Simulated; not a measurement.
System: Zr6Si6SeO23 (cell with a defect).

```
CELL_PARAMETERS angstrom
0.00000 6.67752 0.00000
6.67752 0.00000 0.00000
-3.33876 -3.33876 -9.03521
ATOMIC_POSITIONS crystal
Zr 0.00170 0.00694 0.01389
Zr 0.67128 0.66249 0.32498
Zr 0.32584 0.33343 0.66687
Zr 0.75140 0.24981 0.49962
Zr 0.38914 0.92510 0.85020
Zr 0.08812 0.58418 0.16837
Si 0.16967 0.16899 0.33799
Si 0.87924 0.81943 0.63886
Si 0.49498 0.49998 0.99996
Si 0.25115 0.75028 0.50056
Si 0.91446 0.41842 0.83684
Si 0.58137 0.08605 0.17209
Se 0.68259 0.88305 0.76610
O 0.37868 0.56205 0.12411
O 0.03978 0.22617 0.45235
O 0.27896 0.99579 0.61453
O 0.98291 0.66214 0.95888
O 0.63539 0.32809 0.28754
O 0.27896 0.61874 0.61453
O 0.98291 0.29675 0.95888
O 0.63539 0.95945 0.28754
O 0.41298 0.22894 0.45788
O 0.07965 0.89550 0.79100
O 0.74138 0.55794 0.11588
O 0.81407 0.57686 0.52926
O 0.42749 0.25749 0.88235
O 0.10986 0.92503 0.21842
O 0.39104 0.69513 0.39025
O 0.03443 0.35716 0.71432
O 0.70592 0.02755 0.05510
O 0.01255 0.68436 0.36872
O 0.67009 0.35781 0.71562
O 0.33521 0.02825 0.05649
O 0.10986 0.29339 0.21842
O 0.81407 0.95241 0.52926
O 0.42749 0.62486 0.88235
```

These are results of DFT PBE, scalar-relativistic, plane waves, PAW, not measurements.

### Predict the valence pseudo-density and electron localisation function between the atoms.

Si–O (1.60 Å): ρ at the midpoint is about 1.3 e/Å³; the ELF peaks at about 0.85 between the atoms, as expected for a polar covalent bond.
Si–Se (2.08 Å): ρ at the midpoint is about 0.94 e/Å³; the ELF peaks at about 0.90 between the atoms: a covalent bond.

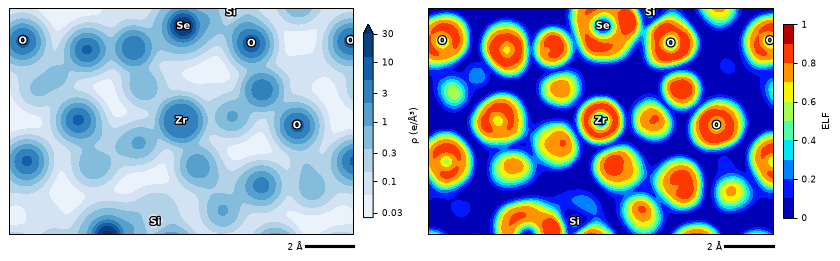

Computed valence pseudo-density and electron localisation function on the (111) plane of the calculation cell, in this order. Atoms just off the plane (Zr, 0.5 Å away, Si, 0.5 Å away and O, 0.3 Å away) can leave unmarked features too.

The density is the valence pseudo-density of a PAW calculation; it isn't the true density close to the nuclei.

Time and hardware: the PBE relaxation behind this (36 atoms in its input) took 52 s (wall time) on 8 threads of Arm Neoverse V1, with a peak memory of 2 GiB. Launch command: `dft run input.yaml --threads 8 --pin off --max-ram 16384MiB --backend cpu --events-out ev --progress --plain --runs-dir out`. The host was shared, and the program was a development build.
